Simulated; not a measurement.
## Geometry relaxation, with input and output: W20CO2 (part 1 of 3)

The run: geometry relaxation of W20CO2 (slab, 23 atoms in the cell). Method and program: DFT PBE, scalar-relativistic, plane waves, PAW, no spin polarisation.

The structure derives from an entry of the Crystallography Open Database. The input holds or restrains some coordinates. It belongs to a series of runs on one base structure; here: 1 CO2 a cell, donor, over a top W site.

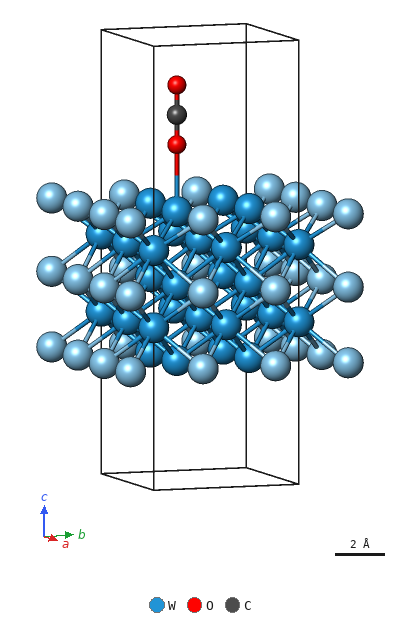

**Figure 1.** The input geometry (ball-and-stick view of the cell of the calculation, with the vacuum cut short, seen slightly off an axis; neighbours outside the cell are drawn fainter). An atom can appear more than once, as a periodic image.

The input:
```yaml
crystal:
  lattice:
    - [6.3671172895, 0.0, 0.0]
    - [0.0, 6.3671172895, 0.0]
    - [0.0, 0.0, 26.8421172895]
  atoms:
    - { symbol: W, position: [0.25, 0.75, 0.2980390821] }
    - { symbol: W, position: [0.25, 0.25, 0.2980390821] }
    - { symbol: W, position: [0.75, 0.75, 0.2980390821] }
    - { symbol: W, position: [0.75, 0.25, 0.2980390821] }
    - { symbol: W, position: [0.5, 0.5, 0.3573406382] }
    - { symbol: W, position: [0.5, 0.0, 0.3573406382] }
    - { symbol: W, position: [0.0, 0.5, 0.3573406382] }
    - { symbol: W, position: [0.0, 0.0, 0.3573406382] }
    - { symbol: W, position: [0.75, 0.25, 0.4150085392] }
    - { symbol: W, position: [0.75, 0.75, 0.4150085392] }
    - { symbol: W, position: [0.25, 0.25, 0.4150085392] }
    - { symbol: W, position: [0.25, 0.75, 0.4150085392] }
    - { symbol: W, position: [0.0, 0.0, 0.4768835798] }
    - { symbol: W, position: [0.0, 0.5, 0.4768835798] }
    - { symbol: W, position: [0.5, 0.0, 0.4768835798] }
    - { symbol: W, position: [0.5, 0.5, 0.4768835798] }
    - { symbol: W, position: [0.25, 0.75, 0.5284658654] }
    - { symbol: W, position: [0.25, 0.25, 0.5284658654] }
    - { symbol: W, position: [0.75, 0.75, 0.5284658654] }
    - { symbol: W, position: [0.75, 0.25, 0.5284658654] }
    - { symbol: O, position: [0.75, 0.25, 0.7242402875] }
    - { symbol: C, position: [0.75, 0.25, 0.678137367] }
    - { symbol: O, position: [0.75, 0.25, 0.6320344464] }
basis:
  ecutwfc: 420
kpoints:
  mp_grid: { grid: [3, 3, 1] }
hamiltonian:
  xc: pbe
scf:
  occupations: { method: gaussian, width: 0.1 }
output:
  forces: true
  eigenvalues: true
  write_density: true
  write_potential: true
  elf: true
  volumetric_format: npy
relax:
  adjacent_minimum: "off"
  f_tol: 0.04
  max_steps: 100
  constraints: [{ sites: [0, 1, 2, 3, 4, 5, 6, 7] }]
efield:
  axis: 3
  dipole_correction: true
  ramp_width: 0.04
```

Machine: 4 threads of Intel Xeon (Granite Rapids), 32 GiB of memory available, shared host.

Launch command:
```bash
dft run input.yaml --threads 4 --pin off --max-ram 10240MiB --backend cpu --events-out ev --progress --plain --runs-dir out
```

Output:
```
Engine: dft, x86_64-unknown-linux-gnu
Pseudopotentials: kind: paw
Pseudopotential: W, paw, valence charge 14, recommended cutoff 420 eV (normal), W.paw
Pseudopotential: O, paw, valence charge 6, recommended cutoff 420 eV (normal), O.paw
Pseudopotential: C, paw, valence charge 4, recommended cutoff 420 eV (normal), C.paw
Functional definition: PBE
  parameter kappa = 0.804
  parameter beta = 0.06672455060314922
  exchange = pbe_x(kappa = kappa, mu = beta*pi^2/3)
  correlation = pbe_c(beta = beta)
Crystal: 23 atoms, lattice volume = 1088.184 Å³
Basis set: ecut = 420 eV, 21253 PW (Γ), exchange–correlation on 90×90×360 points (8 copies of the dense FFT grid, shifted against one another)
Bands: 178, of which v1, the nominal top of the filled ones, is band 148 counted from 1 (147 counted from 0)
Symmetry: 8 space group operations
Space group: P4mm (ITA 99), of the structure as read, at distance tolerance 1.0e-4 Å
k-points: 3 of 9
Non-local potential: W, projectors of the file, l = 0: 3, l = 1: 2, l = 2: 2, l = 3: 1
Non-local potential: O, projectors of the file, l = 0: 2, l = 1: 2, l = 2: 1
Non-local potential: C, projectors of the file, l = 0: 2, l = 1: 2, l = 2: 1
PAW form: soft (Blöchl's): semilocal exchange-correlation on the pseudo side does not see the compensation charge
PAW one-centre angular grid: W, 590 points (default); XC on 64 Gauss nodes
PAW one-centre angular grid: O, 110 points (default); XC on 64 Gauss nodes
PAW one-centre angular grid: C, 110 points (default); XC on 64 Gauss nodes
Initial density: superposition of atomic densities (neutral atoms: chi_scale 0, normalization atom), corrected by the library's trained network
Initial wavefunctions: pseudopotential atomic-orbital guess
Functional: x = pbe(κ = 0.804, μ = 0.2195149727645171), c = pbe(β = 0.06672455060314922)
SCF iter   1: F=—  HF=-209060.128235 eV  |F-HF|=—  |Δ(HF+E_count)|=         —  Δρ=7.55e-3  dr2=5.31e0  ethr=1.77e-3  p=-0.197 e·Å  D=-3.27e-2 V/Å  ΔV_dip=0.88 eV  dr2_dipole=7.39e-1  V_vac-E_F(+/−)=5.23/4.35 eV  ⟨swp⟩=12.0  Hψ=2798  notcnv=0
efield: sawtooth ramp at fractional position 0.9911 (placed from the atoms, in the widest stretch of the axis that holds none; the zero of the levels goes with the place), width 0.0400; the density the first Hamiltonian is built on has a dipole p = -0.197 e·Å; the dipole correction subtracts the counter field D = -3.27e-2 V/Å, which shifts the + side's vacuum level by +0.88 eV against the − side's; the planar-averaged density in the ramp window peaks in size at 4.7e-5 e/Å³
preconditioner: auto → LDOS  [metal: Δε(μ)=0.027 eV  Ē_g=4.685 eV  σ=0.100 eV  W_gap=0.15  n_scr=182 (ndim 8)  ℏωp=12.9 eV  f_vac=0.589  D(μ)=25.76/eV (n_scr^D=148)  β→1.0]
SCF iter   2: F=—  HF=-209059.931983 eV  |F-HF|=—  |Δ(HF+E_count)|=   1.96e-1  Δρ=7.56e-3  dr2=2.31e0  ethr=1.77e-3  p=0.155 e·Å  D=2.58e-2 V/Å  ΔV_dip=-0.69 eV  dr2_dipole=3.61e-1  V_vac-E_F(+/−)=3.55/4.24 eV  ⟨swp⟩=4.0  Hψ=876  notcnv=0  defer=57
SCF iter   3: F=—  HF=-209059.730368 eV  |F-HF|=—  |Δ(HF+E_count)|=   2.02e-1  Δρ=3.16e-3  dr2=1.85e-1  ethr=7.81e-4  p=0.059 e·Å  D=9.89e-3 V/Å  ΔV_dip=-0.27 eV  dr2_dipole=2.98e-3  V_vac-E_F(+/−)=3.99/4.25 eV  ⟨swp⟩=4.7  Hψ=865  notcnv=0  defer=55
SCF iter   4: F=—  HF=-209059.711093 eV  |F-HF|=—  |Δ(HF+E_count)|=   1.93e-2  Δρ=1.55e-3  dr2=4.10e-2  ethr=6.25e-5  p=0.067 e·Å  D=1.12e-2 V/Å  ΔV_dip=-0.30 eV  dr2_dipole=8.33e-4  V_vac-E_F(+/−)=3.94/4.24 eV  ⟨swp⟩=3.0  Hψ=672  notcnv=0  defer=57
SCF iter   5: F=—  HF=-209059.706278 eV  |F-HF|=—  |Δ(HF+E_count)|=   4.82e-3  Δρ=4.05e-4  dr2=2.25e-3  ethr=1.38e-5  p=0.088 e·Å  D=1.46e-2 V/Å  ΔV_dip=-0.39 eV  dr2_dipole=2.10e-4  V_vac-E_F(+/−)=3.84/4.23 eV  ⟨swp⟩=3.0  Hψ=702  notcnv=0  defer=57
SCF iter   6: F=—  HF=-209059.706062 eV  |F-HF|=—  |Δ(HF+E_count)|=   2.16e-4  Δρ=4.03e-4  dr2=2.00e-3  ethr=7.61e-7  p=0.082 e·Å  D=1.36e-2 V/Å  ΔV_dip=-0.36 eV  dr2_dipole=1.75e-7  V_vac-E_F(+/−)=3.87/4.23 eV  ⟨swp⟩=3.0  Hψ=906  notcnv=0  defer=57
SCF iter   7: F=—  HF=-209059.705831 eV  |F-HF|=—  |Δ(HF+E_count)|=   2.31e-4  Δρ=9.73e-5  dr2=1.56e-4  ethr=6.77e-7  p=0.082 e·Å  D=1.37e-2 V/Å  ΔV_dip=-0.37 eV  dr2_dipole=3.67e-7  V_vac-E_F(+/−)=3.87/4.23 eV  ⟨swp⟩=3.0  Hψ=619  notcnv=0  defer=57
SCF iter   8: F=-209059.705865 eV  HF=-209059.705879 eV  |F-HF|=1.38e-5  |Δ(HF+E_count)|=   4.82e-5  Δρ=2.69e-5  dr2=2.41e-5  ethr=1.35e-8  p=0.082 e·Å  D=1.36e-2 V/Å  ΔV_dip=-0.36 eV  dr2_dipole=3.50e-6  V_vac-E_F(+/−)=3.87/4.23 eV  ⟨swp⟩=40.3  Hψ=6720  notcnv=0
SCF 1 converged in 8 iterations: F = -209059.705865 eV  dr2 = 2.41e-5
  greatest PAW one-centre occupation: 1.000 electrons in one spin orbital (limit 2), on the W atom at site 0 (counted from 0), in its partial waves of l = 0
relax step   1: F+E_penalty+E_count = -209059.70586529 eV  Δ(F+E_penalty+E_count) = +0.000e0 eV  max|allowed force component| = 5.477e0 eV/Å  Δτ_max = 0.0000 Å  (8 SCF iters, dr2 threshold 4.00e-5 eV, accepted)
Initial density: handed on by an earlier stage of this run
Initial wavefunctions: those handed on with the density
iter 1 solved again at ethr=7.52e-5 eV; its pass at ethr=3.10e-3 eV (dr2=2.23e-1 eV) is discarded
SCF iter   1: F=—  HF=-209060.134101 eV  |F-HF|=—  |Δ(HF+E_count)|=         —  Δρ=7.01e-3  dr2=2.27e-1  ethr=7.52e-5  p=0.082 e·Å  D=1.36e-2 V/Å  ΔV_dip=-0.36 eV  dr2_dipole=3.27e-4  V_vac-E_F(+/−)=3.87/4.23 eV  ⟨swp⟩=2.0  Hψ=1803  notcnv=0  defer=20
efield: sawtooth ramp at fractional position 0.9911 (handed on by an earlier solve), width 0.0400; the density the first Hamiltonian is built on has a dipole p = 0.082 e·Å; the dipole correction subtracts the counter field D = 1.36e-2 V/Å, which shifts the + side's vacuum level by -0.36 eV against the − side's; the planar-averaged density in the ramp window peaks in size at 1.8e-6 e/Å³
preconditioner: auto → LDOS  [metal: Δε(μ)=0.007 eV  Ē_g=4.786 eV  σ=0.100 eV  W_gap=0.04  n_scr=182 (ndim 8)  ℏωp=12.9 eV  f_vac=0.588  D(μ)=26.79/eV (n_scr^D=158)  β→1.0]
SCF iter   2: F=—  HF=-209060.113111 eV  |F-HF|=—  |Δ(HF+E_count)|=   2.10e-2  Δρ=3.61e-3  dr2=1.20e-1  ethr=7.52e-5  p=0.147 e·Å  D=2.45e-2 V/Å  ΔV_dip=-0.66 eV  dr2_dipole=1.69e-3  V_vac-E_F(+/−)=3.58/4.24 eV  ⟨swp⟩=3.0  Hψ=767  notcnv=0  defer=20
SCF iter   3: F=—  HF=-209060.088648 eV  |F-HF|=—  |Δ(HF+E_count)|=   2.45e-2  Δρ=2.23e-3  dr2=5.24e-2  ethr=4.06e-5  p=0.128 e·Å  D=2.13e-2 V/Å  ΔV_dip=-0.57 eV  dr2_dipole=1.25e-3  V_vac-E_F(+/−)=3.66/4.23 eV  ⟨swp⟩=3.0  Hψ=790  notcnv=0  defer=23
SCF iter   4: F=—  HF=-209060.077751 eV  |F-HF|=—  |Δ(HF+E_count)|=   1.09e-2  Δρ=4.44e-4  dr2=2.77e-3  ethr=1.77e-5  p=0.111 e·Å  D=1.85e-2 V/Å  ΔV_dip=-0.50 eV  dr2_dipole=1.81e-5  V_vac-E_F(+/−)=3.74/4.23 eV  ⟨swp⟩=3.0  Hψ=645  notcnv=0  defer=23
SCF iter   5: F=—  HF=-209060.077420 eV  |F-HF|=—  |Δ(HF+E_count)|=   3.31e-4  Δρ=1.95e-4  dr2=6.03e-4  ethr=9.37e-7  p=0.117 e·Å  D=1.94e-2 V/Å  ΔV_dip=-0.52 eV  dr2_dipole=4.19e-5  V_vac-E_F(+/−)=3.71/4.23 eV  ⟨swp⟩=3.0  Hψ=780  notcnv=0  defer=23
SCF iter   6: F=—  HF=-209060.077337 eV  |F-HF|=—  |Δ(HF+E_count)|=   8.35e-5  Δρ=5.20e-5  dr2=1.31e-4  ethr=2.04e-7  p=0.117 e·Å  D=1.95e-2 V/Å  ΔV_dip=-0.52 eV  dr2_dipole=2.03e-5  V_vac-E_F(+/−)=3.71/4.23 eV  ⟨swp⟩=3.0  Hψ=623  notcnv=0  defer=23
SCF iter   7: F=-209060.077335 eV  HF=-209060.077341 eV  |F-HF|=6.07e-6  |Δ(HF+E_count)|=   4.57e-6  Δρ=1.77e-5  dr2=8.30e-6  ethr=3.38e-8  p=0.118 e·Å  D=1.96e-2 V/Å  ΔV_dip=-0.53 eV  dr2_dipole=6.77e-7  V_vac-E_F(+/−)=3.71/4.23 eV  ⟨swp⟩=65.3  Hψ=6120  notcnv=0
SCF 2 converged in 7 iterations: F = -209060.077335 eV  dr2 = 8.30e-6
[... from here on the iterations of each SCF are left out, up to the last one ...]
relax step   2: F+E_penalty+E_count = -209060.07733520 eV  Δ(F+E_penalty+E_count) = -3.715e-1 eV  max|allowed force component| = 1.224e0 eV/Å  Δτ_max = 0.1466 Å  (7 SCF iters, dr2 threshold 1.00e-4 eV, accepted)
efield: sawtooth ramp at fractional position 0.9911 (handed on by an earlier solve), width 0.0400; the density the first Hamiltonian is built on has a dipole p = 0.118 e·Å; the dipole correction subtracts the counter field D = 1.96e-2 V/Å, which shifts the + side's vacuum level by -0.53 eV against the − side's; the planar-averaged density in the ramp window peaks in size at 1.7e-6 e/Å³
preconditioner: auto → LDOS  [metal: Δε(μ)=0.010 eV  Ē_g=4.829 eV  σ=0.100 eV  W_gap=0.05  n_scr=182 (ndim 8)  ℏωp=12.9 eV  f_vac=0.589  D(μ)=26.94/eV (n_scr^D=158)  β→1.0]
SCF 3 converged in 7 iterations: F = -209060.077203 eV  dr2 = 2.12e-5
relax step   3: F+E_penalty+E_count = -209060.07720269 eV  Δ(F+E_penalty+E_count) = +1.325e-4 eV  max|allowed force component| = 6.364e-1 eV/Å  Δτ_max = 0.1930 Å  (7 SCF iters, dr2 threshold 9.36e-5 eV, rejected (line search))
efield: sawtooth ramp at fractional position 0.9911 (handed on by an earlier solve), width 0.0400; the density the first Hamiltonian is built on has a dipole p = 0.125 e·Å; the dipole correction subtracts the counter field D = 2.08e-2 V/Å, which shifts the + side's vacuum level by -0.56 eV against the − side's; the planar-averaged density in the ramp window peaks in size at 1.6e-6 e/Å³
preconditioner: auto → LDOS  [metal: Δε(μ)=0.005 eV  Ē_g=4.775 eV  σ=0.100 eV  W_gap=0.03  n_scr=182 (ndim 8)  ℏωp=12.9 eV  f_vac=0.588  D(μ)=27.17/eV (n_scr^D=166)  β→1.0]
SCF 4 converged in 10 iterations: F = -209060.077342 eV  dr2 = 1.74e-8
relax step   4: F+E_penalty+E_count = -209060.07734234 eV  Δ(F+E_penalty+E_count) = -7.136e-6 eV  max|allowed force component| = 1.224e0 eV/Å  Δτ_max = 0.0000 Å  (10 SCF iters, accepted)
efield: sawtooth ramp at fractional position 0.9911 (handed on by an earlier solve), width 0.0400; the density the first Hamiltonian is built on has a dipole p = 0.118 e·Å; the dipole correction subtracts the counter field D = 1.96e-2 V/Å, which shifts the + side's vacuum level by -0.53 eV against the − side's; the planar-averaged density in the ramp window peaks in size at 1.6e-6 e/Å³
preconditioner: auto → LDOS  [metal: Δε(μ)=0.010 eV  Ē_g=4.830 eV  σ=0.100 eV  W_gap=0.06  n_scr=182 (ndim 8)  ℏωp=12.9 eV  f_vac=0.589  D(μ)=26.94/eV (n_scr^D=158)  β→1.0]
SCF 5 converged in 7 iterations: F = -209060.076906 eV  dr2 = 2.15e-5
relax step   5: F+E_penalty+E_count = -209060.07690606 eV  Δ(F+E_penalty+E_count) = +4.363e-4 eV  max|allowed force component| = 6.378e-1 eV/Å  Δτ_max = 0.1936 Å  (7 SCF iters, dr2 threshold 9.36e-5 eV, rejected (line search))
efield: sawtooth ramp at fractional position 0.9911 (handed on by an earlier solve), width 0.0400; the density the first Hamiltonian is built on has a dipole p = 0.125 e·Å; the dipole correction subtracts the counter field D = 2.08e-2 V/Å, which shifts the + side's vacuum level by -0.56 eV against the − side's; the planar-averaged density in the ramp window peaks in size at 1.5e-6 e/Å³
preconditioner: auto → LDOS  [metal: Δε(μ)=0.007 eV  Ē_g=4.790 eV  σ=0.100 eV  W_gap=0.04  n_scr=182 (ndim 8)  ℏωp=12.9 eV  f_vac=0.588  D(μ)=27.48/eV (n_scr^D=166)  β→1.0]
SCF 6 converged in 9 iterations: F = -209060.100443 eV  dr2 = 5.48e-8
relax step   6: F+E_penalty+E_count = -209060.10044319 eV  Δ(F+E_penalty+E_count) = -2.310e-2 eV  max|allowed force component| = 1.041e-1 eV/Å  Δτ_max = 0.0928 Å  (9 SCF iters, accepted)
efield: sawtooth ramp at fractional position 0.9911 (handed on by an earlier solve), width 0.0400; the density the first Hamiltonian is built on has a dipole p = 0.126 e·Å; the dipole correction subtracts the counter field D = 2.10e-2 V/Å, which shifts the + side's vacuum level by -0.56 eV against the − side's; the planar-averaged density in the ramp window peaks in size at 2.0e-6 e/Å³
preconditioner: auto → LDOS  [metal: Δε(μ)=0.011 eV  Ē_g=4.806 eV  σ=0.100 eV  W_gap=0.06  n_scr=182 (ndim 8)  ℏωp=12.9 eV  f_vac=0.589  D(μ)=26.88/eV (n_scr^D=158)  β→1.0]
SCF 7 converged in 8 iterations: F = -209060.107523 eV  dr2 = 6.79e-8
relax step   7: F+E_penalty+E_count = -209060.10752267 eV  Δ(F+E_penalty+E_count) = -7.079e-3 eV  max|allowed force component| = 1.157e-1 eV/Å  Δτ_max = 0.0965 Å  (8 SCF iters, accepted)
efield: sawtooth ramp at fractional position 0.9911 (handed on by an earlier solve), width 0.0400; the density the first Hamiltonian is built on has a dipole p = 0.135 e·Å; the dipole correction subtracts the counter field D = 2.25e-2 V/Å, which shifts the + side's vacuum level by -0.60 eV against the − side's; the planar-averaged density in the ramp window peaks in size at 1.4e-6 e/Å³
preconditioner: auto → LDOS  [metal: Δε(μ)=0.010 eV  Ē_g=4.816 eV  σ=0.100 eV  W_gap=0.05  n_scr=182 (ndim 8)  ℏωp=12.9 eV  f_vac=0.590  D(μ)=27.64/eV (n_scr^D=166)  β→1.0]
SCF 8 converged in 9 iterations: F = -209060.111610 eV  dr2 = 1.43e-8
relax step   8: F+E_penalty+E_count = -209060.11160952 eV  Δ(F+E_penalty+E_count) = -4.087e-3 eV  max|allowed force component| = 3.781e-2 eV/Å  Δτ_max = 0.1491 Å  (9 SCF iters, accepted)
SCF iter   1: F=—  HF=-209060.117899 eV  |F-HF|=—  |Δ(HF+E_count)|=         —  Δρ=2.74e-3  dr2=3.43e-2  ethr=7.49e-5  p=0.151 e·Å  D=2.51e-2 V/Å  ΔV_dip=-0.67 eV  dr2_dipole=2.36e-3  V_vac-E_F(+/−)=3.56/4.24 eV  ⟨swp⟩=4.3  Hψ=985  notcnv=0  defer=47
efield: sawtooth ramp at fractional position 0.9911 (handed on by an earlier solve), width 0.0400; the density the first Hamiltonian is built on has a dipole p = 0.151 e·Å; the dipole correction subtracts the counter field D = 2.51e-2 V/Å, which shifts the + side's vacuum level by -0.67 eV against the − side's; the planar-averaged density in the ramp window peaks in size at 1.6e-6 e/Å³
preconditioner: auto → LDOS  [metal: Δε(μ)=0.010 eV  Ē_g=4.818 eV  σ=0.100 eV  W_gap=0.06  n_scr=182 (ndim 8)  ℏωp=12.9 eV  f_vac=0.590  D(μ)=27.01/eV (n_scr^D=166)  β→1.0]
SCF iter   2: F=—  HF=-209060.113648 eV  |F-HF|=—  |Δ(HF+E_count)|=   4.25e-3  Δρ=5.12e-4  dr2=3.08e-3  ethr=1.16e-5  p=0.145 e·Å  D=2.41e-2 V/Å  ΔV_dip=-0.65 eV  dr2_dipole=1.47e-4  V_vac-E_F(+/−)=3.59/4.24 eV  ⟨swp⟩=3.0  Hψ=792  notcnv=0  defer=47
SCF iter   3: F=—  HF=-209060.113414 eV  |F-HF|=—  |Δ(HF+E_count)|=   2.34e-4  Δρ=4.58e-4  dr2=2.70e-3  ethr=1.04e-6  p=0.150 e·Å  D=2.49e-2 V/Å  ΔV_dip=-0.67 eV  dr2_dipole=5.14e-5  V_vac-E_F(+/−)=3.57/4.24 eV  ⟨swp⟩=3.0  Hψ=753  notcnv=0  defer=47
SCF iter   4: F=—  HF=-209060.112949 eV  |F-HF|=—  |Δ(HF+E_count)|=   4.66e-4  Δρ=1.14e-4  dr2=2.63e-4  ethr=9.14e-7  p=0.148 e·Å  D=2.46e-2 V/Å  ΔV_dip=-0.66 eV  dr2_dipole=2.54e-5  V_vac-E_F(+/−)=3.58/4.24 eV  ⟨swp⟩=3.0  Hψ=582  notcnv=0  defer=47
SCF iter   5: F=—  HF=-209060.112919 eV  |F-HF|=—  |Δ(HF+E_count)|=   2.91e-5  Δρ=7.08e-5  dr2=7.69e-5  ethr=8.89e-8  p=0.147 e·Å  D=2.45e-2 V/Å  ΔV_dip=-0.66 eV  dr2_dipole=1.97e-6  V_vac-E_F(+/−)=3.58/4.24 eV  ⟨swp⟩=3.0  Hψ=709  notcnv=0  defer=47
SCF iter   6: F=—  HF=-209060.112341 eV  |F-HF|=—  |Δ(HF+E_count)|=   5.79e-4  Δρ=2.69e-5  dr2=1.01e-5  ethr=2.60e-8  p=0.147 e·Å  D=2.44e-2 V/Å  ΔV_dip=-0.65 eV  dr2_dipole=1.30e-6  V_vac-E_F(+/−)=3.58/4.24 eV  ⟨swp⟩=3.0  Hψ=710  notcnv=0  defer=47
SCF iter   7: F=—  HF=-209060.112340 eV  |F-HF|=—  |Δ(HF+E_count)|=   1.07e-6  Δρ=5.60e-6  dr2=5.15e-7  ethr=3.42e-9  p=0.147 e·Å  D=2.44e-2 V/Å  ΔV_dip=-0.65 eV  dr2_dipole=7.66e-8  V_vac-E_F(+/−)=3.58/4.24 eV  ⟨swp⟩=3.0  Hψ=706  notcnv=0  defer=47
SCF iter   8: F=-209060.112340 eV  HF=-209060.112340 eV  |F-HF|=2.80e-8  |Δ(HF+E_count)|=   1.10e-7  Δρ=1.87e-6  dr2=3.72e-8  ethr=3.38e-11  p=0.147 e·Å  D=2.44e-2 V/Å  ΔV_dip=-0.65 eV  dr2_dipole=5.24e-12  V_vac-E_F(+/−)=3.58/4.24 eV  ⟨swp⟩=23.7  Hψ=5119  notcnv=0
SCF 9 converged in 8 iterations: F = -209060.112340 eV  dr2 = 3.72e-8
relax step   9: F+E_penalty+E_count = -209060.11233995 eV  Δ(F+E_penalty+E_count) = -7.304e-4 eV  max|allowed force component| = 7.279e-3 eV/Å  Δτ_max = 0.0456 Å  (8 SCF iters, accepted)
```

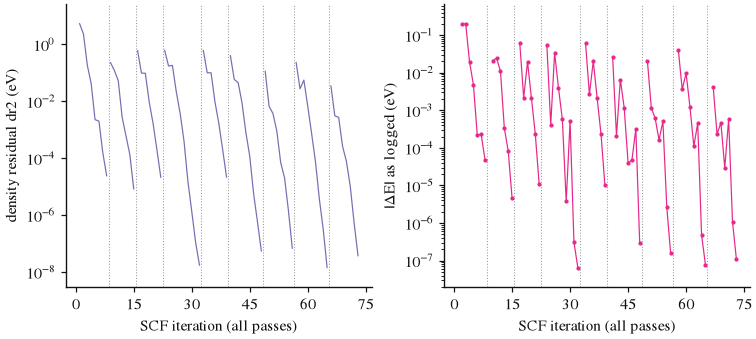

**Figure 2.** Convergence of the self-consistent field: density residual dr2 and size of the energy change against the SCF iteration. The dotted lines part the SCF passes of the relaxation: geometry steps, rejected trials and re-solves on a re-selected basis. The 9 passes take 7 to 10 iterations each, 73 in all.

Time and hardware: the PBE relaxation behind this (23 atoms in its input) took 99 s on 4 threads of Intel Xeon 6975P-C (Granite Rapids). The machine was shared, and the program was a development build.
